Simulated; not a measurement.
# Calculations on HfS2

### Vibrations

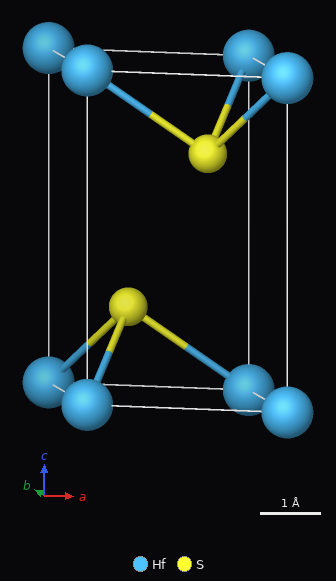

Normal modes of a crystal of HfS2 at 0.98 times its rest volume, space group P-3m1 (No. 164), at the zone centre. Style: ball-and-stick. Shown: the cell of the calculation, slightly off an axis.

Level of theory: DFT PBE+D3(BJ), scalar-relativistic, plane waves, PAW. Settings: plane-wave cutoff 420 eV; k-point mesh 12 × 12 × 6; occupations fixed; no spin polarisation.

Frequencies are those without the non-analytic (LO–TO) term.

> Which optical modes does it have, at what frequencies, and is it stable there?

The calculation's cell holds 3 atoms, so there are 6 optical modes, in 4 levels. The optical modes span E_u + E_g + A₂u + A₁g. No level is unstable.

```json
{"level": "1", "symmetry": "E_u", "frequency (cm⁻¹)": "154", "activity": "infrared-active"}
{"level": "2", "symmetry": "E_g", "frequency (cm⁻¹)": "259", "activity": "Raman-active"}
{"level": "3", "symmetry": "A₂u", "frequency (cm⁻¹)": "307", "activity": "infrared-active"}
{"level": "4", "symmetry": "A₁g", "frequency (cm⁻¹)": "335", "activity": "Raman-active"}
```

The displacement patterns (one member of each degenerate set):

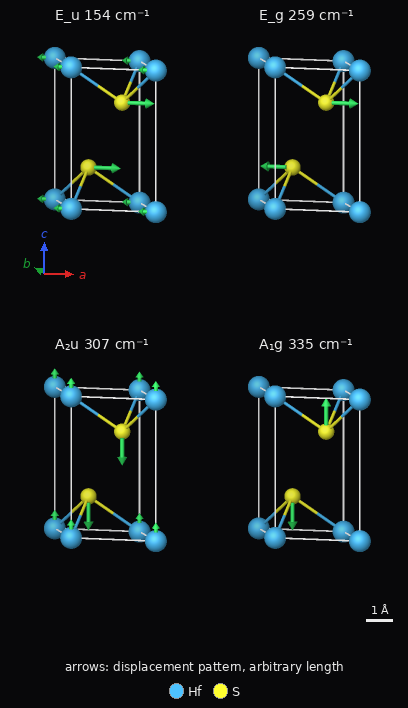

### Vibrations

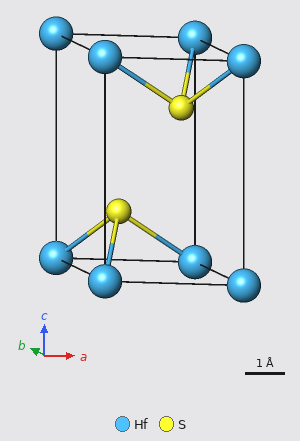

Phonons of solid HfS₂ at 1.02 times its rest volume, space group P-3m1 (No. 164), at the zone centre. The picture is a ball-and-stick view of the cell of the calculation, seen slightly off an axis.

Level of theory: DFT PBE+D3(BJ), scalar-relativistic, plane waves, PAW. (plane-wave cutoff 420 eV; k-point mesh 12 × 12 × 6; occupations fixed; no spin polarisation)

Frequencies are those without the non-analytic (LO–TO) term.

**Which optical modes does it have, at what frequencies, and is it stable there?**

The calculation's cell holds 3 atoms, so there are 6 optical modes, in 4 levels. The optical modes span E_u + E_g + A₂u + A₁g. No level is unstable.

```csv
level,symmetry,frequency (cm⁻¹),activity
1,E_u,149,infrared-active
2,E_g,255,Raman-active
3,A₂u,303,infrared-active
4,A₁g,327,Raman-active
```

The displacement patterns (one member of each degenerate set):

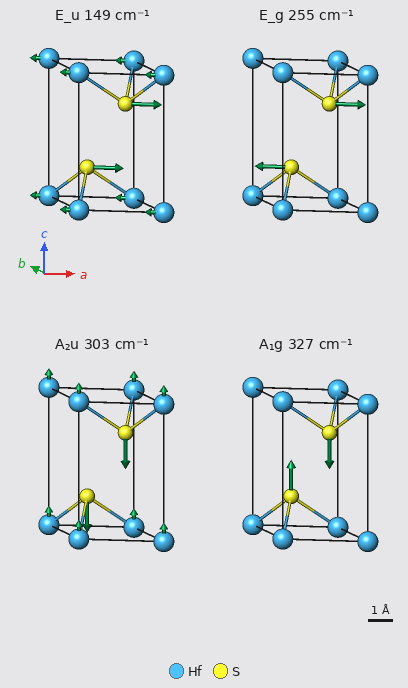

### One mode

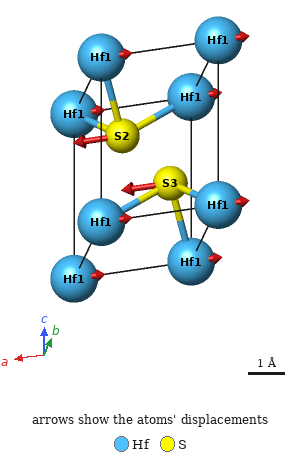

One vibrational mode of crystalline HfS₂ relaxed at 11 GPa at the zone centre. Displacements are drawn as red arrows; their common scale and sign are arbitrary. The picture is a ball-and-stick view of the cell of the calculation, seen from a free direction.

All numbers below come from DFT PBE+D3(BJ), scalar-relativistic, plane waves, PAW. (plane-wave cutoff 420 eV; k-point mesh 12 × 12 × 8; occupations fermi dirac; smearing width 0.15 eV; target pressure 11 GPa; no spin polarisation)

The frequencies depend somewhat on the k-mesh and the smearing.

Give the symmetry, activity and frequency of this mode.

Answer. This is the E_u mode (doubly degenerate; one member of the set is drawn) at 184 cm⁻¹, the lowest optical level, infrared-active by symmetry. The S sublattice moves against the Hf sublattice, along a; the kinetic energy is shared as S 74 %, Hf 26 %. In this calculation the crystal has no gap, so free carriers would screen its infrared response.

### Softest mode

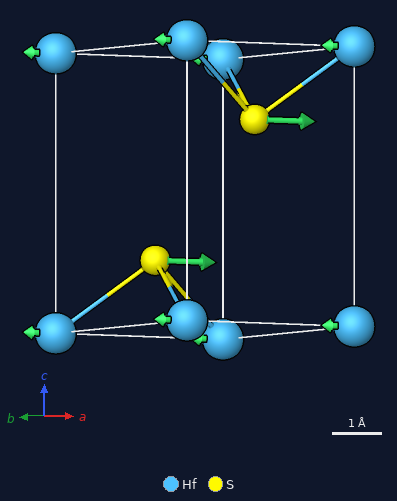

The lowest optical mode of solid HfS₂, space group P-3m1 (No. 164), at the zone centre. The green arrows give the relative displacements of the atoms. Style: ball-and-stick. Shown: the cell of the calculation, from a free direction.

Computed with DFT PBE+D3(BJ), scalar-relativistic, plane waves, PAW. Settings: plane-wave cutoff 420 eV; k-point mesh 12 × 12 × 6; occupations fixed; no spin polarisation.

Frequencies are those without the non-analytic (LO–TO) term.

### Is this crystal at a minimum with respect to the drawn distortion?

Yes: this softest mode has a real frequency, and so have all others here. That speaks for this wave vector alone: the rest of the zone isn't judged here. This is the E_u mode (doubly degenerate; one member of the set is drawn) at 151 cm⁻¹, the lowest optical level, infrared-active by symmetry. The S sublattice moves against the Hf sublattice, along a; the kinetic energy is shared as S 74 %, Hf 26 %. Its infrared intensity is 44 (D/Å)²/amu for the set.

### Softest mode

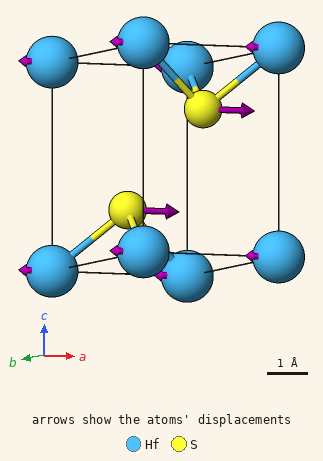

The lowest optical mode of crystalline HfS2 relaxed at 5 GPa, space group P-3m1 (No. 164), at the zone centre. The purple arrows give the relative displacements of the atoms. Style: ball-and-stick. Shown: the cell of the calculation, from a free direction.

Theory: DFT PBE+D3(BJ), scalar-relativistic, plane waves, PAW.

Input file:
```yaml
crystal:
  lattice:
    - [3.5308844954, 0.0, 0.0]
    - [-1.7654422477, 3.0578356708, 0.0]
    - [0.0, 0.0, 5.445009085]
  atoms:
    - { symbol: Hf, position: [0.0, 0.0, 0.0] }
    - { symbol: S, position: [0.6666666667, 0.3333333333, 0.7301263888] }
    - { symbol: S, position: [0.3333333333, 0.6666666667, 0.2698736112] }
basis:
  ecutwfc: 420
kpoints:
  mp_grid: { grid: [12, 12, 8] }
hamiltonian:
  xc: pbe
  dispersion: d3bj
scf:
  occupations: { method: fixed }
output:
  eigenvalues: true
phonons:
  method: dfpt
  dielectric: true
  rigid_motions: translations
  eigenvectors: true
```

Command:
```bash
dft run input.yaml --threads 1 --pin off --max-ram 3072MiB --backend cpu --events-out ev --progress --plain --runs-dir out
```

Frequencies are those without the non-analytic (LO–TO) term.

Is this crystal at a minimum with respect to the drawn distortion?

Yes: this softest mode has a real frequency, and so have all others here. That speaks for this wave vector alone: the rest of the zone isn't judged here. This is the E_u mode (doubly degenerate; one member of the set is drawn) at 20.7 meV, the lowest optical level, infrared-active by symmetry. The S sublattice moves against the Hf sublattice, along a; the kinetic energy is shared as S 74 %, Hf 26 %. Its infrared intensity is 44 (D/Å)²/amu for the set.

Cost: 5 timed runs behind this (PBE+D3(BJ) phonon) took 76 s to 4 min of wall time each (median 2.6 min), on one thread of AMD EPYC 9R45 (Zen 5). The hosts were shared, and the program was a development build.
